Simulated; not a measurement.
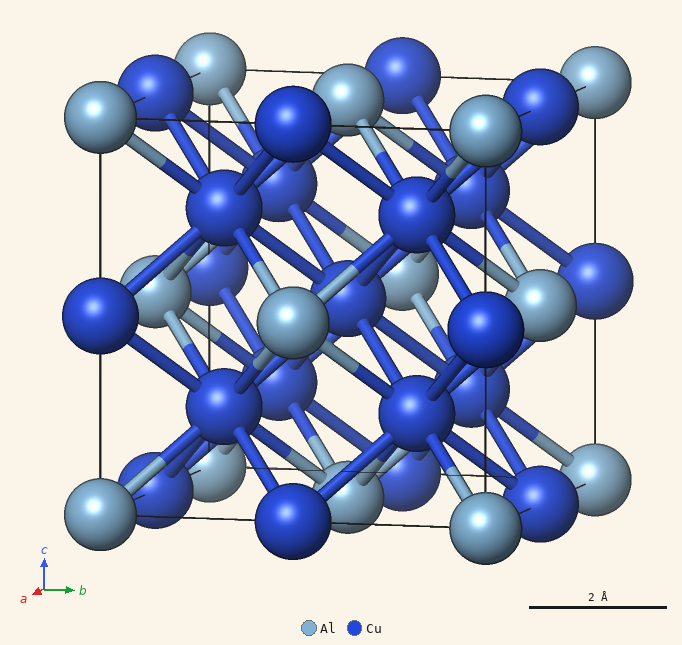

This ball-and-stick model is shown slightly off an axis. The lines enclose the conventional unit cell; boundary atoms appear with their images.

AlCu$_{3}$, D0₃ (BiF₃ or Fe₃Al type), space group Fm-3m (No. 225), a = 5.854 Å, b = 5.854 Å, c = 5.854 Å, α = 90.00°, β = 90.00°, γ = 90.00°. Source of the structure: a structure listed in the Materials Project. Earlier steps of the study may have refined or changed the cell and positions. It was run through an electronic-structure code as a DFT input.

This one geometry was computed with an electronic-structure code (DFT, plane waves, PAW) at three levels of theory: PBE, LDA and r2SCAN.

Question: Which level gives the highest pressure at this volume, and what does that say about its equilibrium volume?

Answer: Highest: PBE (0.0 GPa), which points to the largest equilibrium volume. Lowest, with the smallest volume: LDA (-11.1 GPa). Levels within 0.5 GPa of each other can't be told apart.

Question: How does the band gap change with the level of theory?

Answer: All levels give a metal.

Question: Collect the results in a table.

Answer:
| level | cutoff (eV) | k-mesh of the run's cell | gap (eV) | pressure (GPa) |
| --- | --- | --- | --- | --- |
| PBE | 420 | 12×12×12 | metal | 0.0 |
| LDA | 420 | 12×12×12 | metal | -11.1 |
| r2SCAN | 500 | 12×12×12 | metal | -5.2 |

Gaps are taken on the k-mesh or band path of each run.

Wall times with 4 atoms in the input: LDA single point, 65 s on one thread of Intel Xeon at 2.7 GHz; PBE single point, 68 s on one thread of Intel Xeon Platinum 8259CL (Skylake/Cascade Lake); r2SCAN single point, 1.9 min on one thread of Intel Xeon at 2.7 GHz. This isn't a like-for-like benchmark. The hosts were shared, so the times are rough. The program was a development build.
